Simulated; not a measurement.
## Geometry relaxation of ZrO$_{2}$ (part 2 of 2)

Continued. System: ZrO$_{2}$ (12 atoms in the cell). Method: DFT r2SCAN, scalar-relativistic, plane waves, PAW; cutoff 500 eV, 6×6×6 k-mesh, Gaussian smearing of 0.02 eV. The structure derives from an entry of the Crystallography Open Database. The run did not end well. It belongs to a series of runs on one base structure; here: volume × 0.97, shape and atoms relaxed.

Geometry of the input (Å; fractional positions):
```
5.1022  0.0000  -0.0112
0.0000  5.1728  0.0000
-0.8515  0.0000  5.2085
Zr 0.2761  0.0421  0.2097
Zr 0.7239  0.5421  0.2903
Zr 0.7239  0.9579  0.7903
Zr 0.2761  0.4579  0.7097
O  0.4497  0.7573  0.4778
O  0.5503  0.2573  0.0222
O  0.5503  0.2427  0.5222
O  0.4497  0.7427  0.9778
O  0.0688  0.3327  0.3448
O  0.9312  0.8327  0.1552
O  0.9312  0.6673  0.6552
O  0.0688  0.1673  0.8448
```

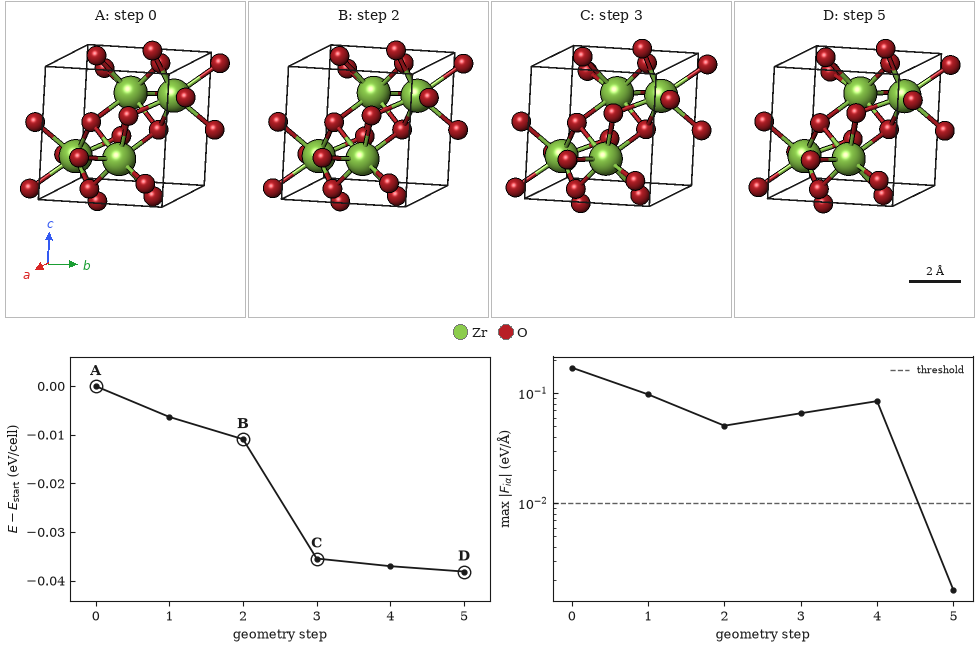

Frames of the relaxation (ball-and-stick view of the cell of the calculation, with bonded neighbours outside it, seen slightly off an axis) above the curves, on which the letters mark them (the first geometry is step 0 here and step 1 in the log).

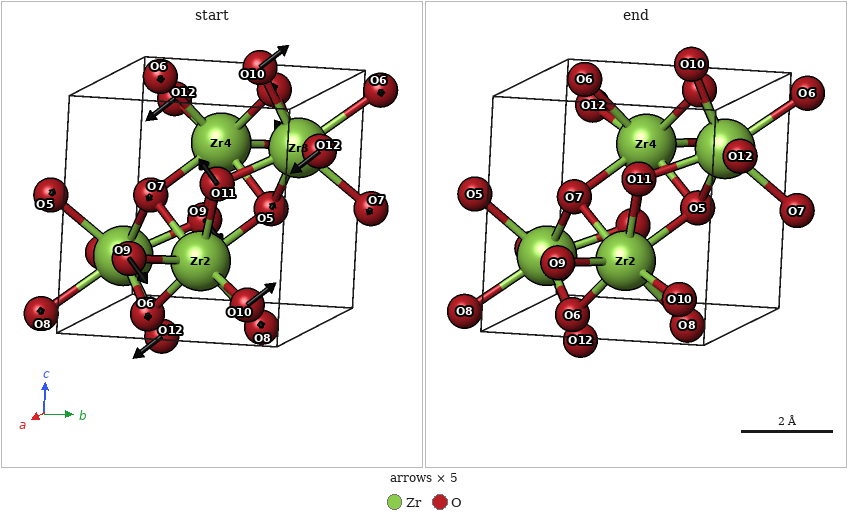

Before (left) and after (right) the relaxation, at one scale (ball-and-stick view of the cell of the calculation, with bonded neighbours outside it, seen slightly off an axis). The black arrows give the displacements (without the part carried along by the change of the cell), magnified 5 times. The run was cut off at its time limit before it had confirmed the relaxation, so the last structure need not be the relaxed one. After 5 geometry steps the energy has fallen by 38.1 meV per cell of the calculation. Largest force component: 0.17 eV/Å at the start, 0.0016 eV/Å at the end. Pressure: 7.83 GPa at the start and 4.65 GPa at the end. The largest moves relative to the cell, 0.17 Å, are those of O9, O10, O11 and O12. Largest moves by element: O 0.17 Å, Zr 0.01 Å. The drawn cell changes at constant volume: a 5.102 → 5.086 Å (−0.3 %), b 5.173 → 5.230 Å (+1.1 %), c 5.278 → 5.226 Å (−1.0 %), β 99.4° → 98.7°. Distances before and after: Zr1–O12 2.141 → 2.175 Å, Zr1–O6 2.151 → 2.179 Å, Zr1–O9 2.033 → 2.061 Å, Zr1–O8 2.244 → 2.220 Å. Among the angles that change: Zr1–O12–Zr4 109.3° → 107.3°. The space group stays P2_1/c (No. 14). (Atoms are counted from 1 in the order of the input.)

```
preconditioner: auto → Resta (q_TF=auto, 2.570 Å⁻¹)  ε∞=3.8  [insulator: Δε(μ)=4.321 eV  Ē_g=17.755 eV  σ=0.020 eV  W_gap=1.00  n_scr=34 (ndim 8)  ℏωp=29.7 eV  f_vac=0.015  D(μ)=0.00/eV (n_scr^D=0)  ε∞_Penn≈3.8]
Step cancelled. What follows is not a result of the run: it is the report of the last solve that finished, which converged after 5 SCF iterations.
Free energy (F): -21352.848380 eV
Harris-Foulkes:  -21352.848380 eV  (|F-HF|=2.54e-8)
Internal energy: -21352.848380 eV  (E = F + TS)
E sigma→0 (E₀):  -21352.848380 eV
Fermi energy:    12.611107 eV
--- Per-component energies (eV) ---
  E_band       = -406.892866
  E_kinetic    = 2762.085757
  E_local      = -4955.118279  (includes V_loc(G=0)·N_el)
  E_nonlocal   = 678.489998
  E_hartree    = 1661.294750
  E_xc         = -1223.034940
  E_vxc        = -1706.801948  (∫ρ·V_xc dr)
  E_paw        = -13159.018757  (= ΣΔE_a)
  E_vpaw       = -612.068021  (= ΣTr[D̂ρ^β])
  E_aug_tail   = 0.008435  (compensation charges beyond the density's cutoff)
  E_vtau       = 103.921453  (kinetic-family band-sum trace: ∫τ·v_τ [+ j·A + Jᵃ·Aᵃ] dr)
  E_ewald      = -7116.640849
  E_core_change = -0.914494  (= ΣΔE_core)
  E_smearing   = -0.000000  (= −TS)
  E_closure    = -0.000000  (closes the sum)
  Σ components = -21352.848380   (vs F -21352.848380, Δ=0.00e0)
--- Forces (eV/Å), atoms counted from 1 ---
  atom   1  Zr    -0.00010151     0.00126040     0.00127884
  atom   2  Zr     0.00010151     0.00126040    -0.00127884
  atom   3  Zr     0.00010151    -0.00126040    -0.00127884
  atom   4  Zr    -0.00010151    -0.00126040     0.00127884
  atom   5  O     -0.00121873     0.00071352    -0.00162645
  atom   6  O      0.00121873     0.00071352     0.00162645
  atom   7  O      0.00121873    -0.00071352     0.00162645
  atom   8  O     -0.00121873    -0.00071352    -0.00162645
  atom   9  O      0.00058140     0.00000798    -0.00039742
  atom  10  O     -0.00058140     0.00000798     0.00039742
  atom  11  O     -0.00058140    -0.00000798     0.00039742
  atom  12  O      0.00058140    -0.00000798    -0.00039742
  max |Σ_I F_I| component: 6.51e-19 eV/Å
--- Stress (GPa, compression-positive) ---
        4.533300       0.000000      -0.004063
        0.000000       4.510991      -0.000000
       -0.004061      -0.000000       4.513189
  P = ⅓ Tr σ = 4.5192 GPa (45.192 kbar)
--- Band table (eV; the first three rows and the last of 80) ---
  k-point 0: bands = ["-38.3860", "-38.3157", "-38.3048", "-38.3035", "-16.4194", "-16.3654", "-16.3314", "-15.9420", "-15.8628", "-15.7795", "-15.7135", "-15.6861", "-15.6306", "-15.6026", "-15.5525", "-15.4737", "-8.1286", "-7.1899", "-6.9907", "-6.7855", "-6.2907", "-6.1651", "-5.8772", "-5.7566", "5.4205", "5.5020", "5.9720", "6.0541", "6.1159", "6.5045", "7.2633", "7.2850", "7.5019", "7.8400", "7.9333", "8.1447", "8.5903", "8.6462", "8.6529", "8.8608", "8.8709", "9.3916", "9.4392", "9.7183", "9.7819", "10.1549", "10.3438", "10.4505", "15.0028", "15.6329", "15.8831", "16.0668", "16.0782", "16.7014", "16.9613", "17.0374", "17.0725", "17.7818", "17.8929", "18.0802"]
  k-point 1: bands = ["-38.3810", "-38.3187", "-38.3053", "-38.3050", "-16.3942", "-16.3304", "-16.2860", "-15.9750", "-15.9093", "-15.7574", "-15.7134", "-15.6978", "-15.6352", "-15.6027", "-15.5599", "-15.5259", "-8.0084", "-7.1578", "-6.9844", "-6.7677", "-6.3133", "-6.2091", "-5.9507", "-5.7794", "5.5338", "5.5554", "6.0249", "6.1558", "6.2805", "6.5637", "7.1767", "7.3125", "7.5488", "7.6039", "7.9556", "8.1945", "8.3482", "8.6371", "8.7099", "8.8200", "8.9316", "9.1990", "9.3541", "9.6124", "9.8182", "10.1028", "10.2609", "10.3987", "15.0804", "15.6140", "15.6709", "15.9979", "16.3545", "16.6857", "16.9141", "17.1085", "17.2094", "17.6108", "17.8993", "18.1747"]
  k-point 2: bands = ["-38.3673", "-38.3305", "-38.3067", "-38.3056", "-16.3150", "-16.2452", "-16.1669", "-16.0391", "-16.0296", "-15.7764", "-15.7074", "-15.7024", "-15.6581", "-15.6304", "-15.5936", "-15.5785", "-7.6874", "-7.0764", "-6.9673", "-6.8991", "-6.3271", "-6.2006", "-6.1088", "-5.8780", "5.6550", "5.8809", "6.1292", "6.3519", "6.7228", "6.8430", "6.9615", "7.2177", "7.2208", "7.8010", "7.8888", "7.9296", "8.2490", "8.2530", "8.5395", "8.8068", "8.9476", "9.1480", "9.1653", "9.4719", "9.9076", "10.0382", "10.0934", "10.2391", "15.1971", "15.4673", "15.6453", "15.8201", "16.6199", "16.6535", "17.0353", "17.1609", "17.3114", "17.4801", "17.9472", "18.1408"]
  k-point 79: bands = ["-38.3362", "-38.3362", "-38.3186", "-38.3186", "-16.3840", "-16.3840", "-16.3176", "-16.3176", "-15.7063", "-15.7063", "-15.6354", "-15.6354", "-15.6236", "-15.6236", "-15.5357", "-15.5357", "-7.4215", "-7.4215", "-7.1465", "-7.1465", "-6.0689", "-6.0689", "-5.9087", "-5.9087", "6.1006", "6.1006", "6.4348", "6.4348", "6.6596", "6.6596", "7.1295", "7.1295", "7.6887", "7.6887", "7.8330", "7.8330", "8.3639", "8.3639", "8.3821", "8.3821", "9.0561", "9.0561", "9.3833", "9.3833", "9.4174", "9.4174", "9.8737", "9.8737", "15.4829", "15.4829", "15.8424", "15.8424", "16.0004", "16.0004", "16.4843", "16.4843", "17.4082", "17.4082", "17.6694", "17.6694"]
End of that report.
Error: SIGTERM received: cancelled by the caller after 1 completed SCF iterations
```

Trajectory as extended XYZ (Å, eV, eV/Å), 6 frames, from step=1 to step=6
```
12
Lattice="5.1022 0.0000 -0.0112 0.0000 5.1728 0.0000 -0.8515 0.0000 5.2085" Properties=species:S:1:pos:R:3:forces:R:3 step=1 energy=-21352.81027 pressure_GPa=7.83
Zr    1.2302    0.2179    1.0893    0.1707  -0.0692   0.0882
Zr    3.4463    2.8043    1.5038   -0.1707  -0.0692  -0.0882
Zr    3.0205    4.9548    4.1080   -0.1707   0.0692  -0.0882
Zr    0.8045    2.3684    3.6936    0.1707   0.0692   0.0882
O     1.8875    3.9171    2.4835   -0.1237  -0.0164   0.0440
O     2.7889    1.3307    0.1095    0.1237  -0.0164  -0.0440
O     2.3632    1.2557    2.7138    0.1237   0.0164  -0.0440
O     1.4618    3.8420    5.0878   -0.1237   0.0164   0.0440
O     0.0574    1.7212    1.7949   -0.0250   0.0052  -0.0789
O     4.6191    4.3076    0.7982    0.0250   0.0052   0.0789
O     4.1934    3.4516    3.4024    0.0250  -0.0052   0.0789
O    -0.3684    0.8652    4.3992   -0.0250  -0.0052  -0.0789
12
Lattice="5.0929 0.0000 0.0029 0.0000 5.1979 0.0000 -0.8356 0.0000 5.1905" Properties=species:S:1:pos:R:3:forces:R:3 step=2 energy=-21352.81660 pressure_GPa=7.09
Zr    1.2370    0.2224    1.0927   -0.0786  -0.0569   0.0133
Zr    3.4380    2.8213    1.5055    0.0786  -0.0569  -0.0133
Zr    3.0202    4.9755    4.1007    0.0786   0.0569  -0.0133
Zr    0.8192    2.3766    3.6880   -0.0786   0.0569   0.0133
O     1.8761    3.9370    2.4848    0.0248  -0.0015   0.0613
O     2.7989    1.3380    0.1134   -0.0248  -0.0015  -0.0613
O     2.3811    1.2609    2.7086   -0.0248   0.0015  -0.0613
O     1.4583    3.8598    5.0801    0.0248   0.0015   0.0613
O     0.0630    1.7369    1.7820    0.0975  -0.0026  -0.0580
O     4.6120    4.3359    0.8161   -0.0975  -0.0026   0.0580
O     4.1942    3.4610    3.4114   -0.0975   0.0026   0.0580
O    -0.3548    0.8620    4.3773    0.0975   0.0026  -0.0580
12
Lattice="5.0914 0.0000 -0.0006 0.0000 5.1922 0.0000 -0.8390 0.0000 5.1983" Properties=species:S:1:pos:R:3:forces:R:3 step=3 energy=-21352.82117 pressure_GPa=7.10
Zr    1.2357    0.2199    1.0929   -0.0491  -0.0507   0.0106
Zr    3.4362    2.8160    1.5056    0.0491  -0.0507  -0.0106
Zr    3.0167    4.9724    4.1048    0.0491   0.0507  -0.0106
Zr    0.8162    2.3763    3.6920   -0.0491   0.0507   0.0106
O     1.8745    3.9323    2.4894   -0.0054   0.0152   0.0366
O     2.7974    1.3362    0.1091    0.0054   0.0152  -0.0366
O     2.3779    1.2599    2.7083    0.0054  -0.0152  -0.0366
O     1.4550    3.8560    5.0886   -0.0054  -0.0152   0.0366
O     0.0674    1.7379    1.7807    0.0365   0.0307  -0.0445
O     4.6045    4.3340    0.8178   -0.0365   0.0307   0.0445
O     4.1850    3.4543    3.4170   -0.0365  -0.0307   0.0445
O    -0.3521    0.8582    4.3799    0.0365  -0.0307  -0.0445
12
Lattice="5.0788 0.0000 0.0207 0.0000 5.2233 0.0000 -0.8151 0.0000 5.1768" Properties=species:S:1:pos:R:3:forces:R:3 step=4 energy=-21352.84570 pressure_GPa=5.08
Zr    1.2346    0.2163    1.0928    0.0657  -0.0585   0.0458
Zr    3.4367    2.8280    1.5163   -0.0657  -0.0585  -0.0458
Zr    3.0291    5.0070    4.1047   -0.0657   0.0585  -0.0458
Zr    0.8270    2.3953    3.6812    0.0657   0.0585   0.0458
O     1.8698    3.9678    2.5020    0.0271  -0.0119   0.0365
O     2.8015    1.3561    0.1071   -0.0271  -0.0119  -0.0365
O     2.3939    1.2555    2.6955   -0.0271   0.0119  -0.0365
O     1.4622    3.8672    5.0904    0.0271   0.0119   0.0365
O     0.1356    1.8384    1.7011   -0.0208   0.0233  -0.0004
O     4.5356    4.4500    0.9081    0.0208   0.0233   0.0004
O     4.1281    3.3849    3.4964    0.0208  -0.0233   0.0004
O    -0.2719    0.7733    4.2895   -0.0208  -0.0233  -0.0004
12
Lattice="5.0923 0.0000 0.0198 0.0000 5.2274 0.0000 -0.8184 0.0000 5.1591" Properties=species:S:1:pos:R:3:forces:R:3 step=5 energy=-21352.84727 pressure_GPa=4.57
Zr    1.2387    0.2076    1.0904   -0.0847   0.0447  -0.0240
Zr    3.4444    2.8213    1.5090    0.0847   0.0447   0.0240
Zr    3.0352    5.0198    4.0885    0.0847  -0.0447   0.0240
Zr    0.8296    2.4061    3.6700   -0.0847  -0.0447  -0.0240
O     1.8795    3.9700    2.5071   -0.0042   0.0054  -0.0315
O     2.8036    1.3563    0.0923    0.0042   0.0054   0.0315
O     2.3944    1.2574    2.6719    0.0042  -0.0054   0.0315
O     1.4703    3.8711    5.0866   -0.0042  -0.0054  -0.0315
O     0.1402    1.8529    1.6814    0.0087  -0.0045   0.0000
O     4.5429    4.4666    0.9179   -0.0087  -0.0045   0.0000
O     4.1337    3.3745    3.4975   -0.0087   0.0045   0.0000
O    -0.2689    0.7608    4.2610    0.0087   0.0045   0.0000
12
Lattice="5.0863 0.0000 0.0225 0.0000 5.2305 0.0000 -0.8146 0.0000 5.1617" Properties=species:S:1:pos:R:3:forces:R:3 step=6 energy=-21352.84838 pressure_GPa=4.65
Zr    1.2363    0.2110    1.0921   -0.0001   0.0013   0.0013
Zr    3.4427    2.8262    1.5112    0.0001   0.0013  -0.0013
Zr    3.0354    5.0195    4.0920    0.0001  -0.0013  -0.0013
Zr    0.8290    2.4043    3.6729   -0.0001  -0.0013   0.0013
O     1.8779    3.9729    2.5040   -0.0012   0.0007  -0.0016
O     2.8011    1.3576    0.0993    0.0012   0.0007   0.0016
O     2.3938    1.2576    2.6802    0.0012  -0.0007   0.0016
O     1.4706    3.8729    5.0848   -0.0012  -0.0007  -0.0016
O     0.1416    1.8535    1.6841    0.0006   0.0000  -0.0004
O     4.5374    4.4688    0.9192   -0.0006   0.0000   0.0004
O     4.1301    3.3770    3.5001   -0.0006   0.0000   0.0004
O    -0.2657    0.7617    4.2649    0.0006   0.0000  -0.0004
```

What the run reported

```csv
quantity,value
outcome,stopped at the time limit
space group (tolerance 0.01 Å),P2₁/c (14)
final cell,"a = 5.086 Å, b = 5.230 Å, c = 5.226 Å, α = 90.00°, β = 98.72°, γ = 90.00°"
wall time,4.2 min (CPU time 8.4 min)
peak memory,1 GiB
```

What went wrong

The run was cut off by its time limit, so the output is incomplete.
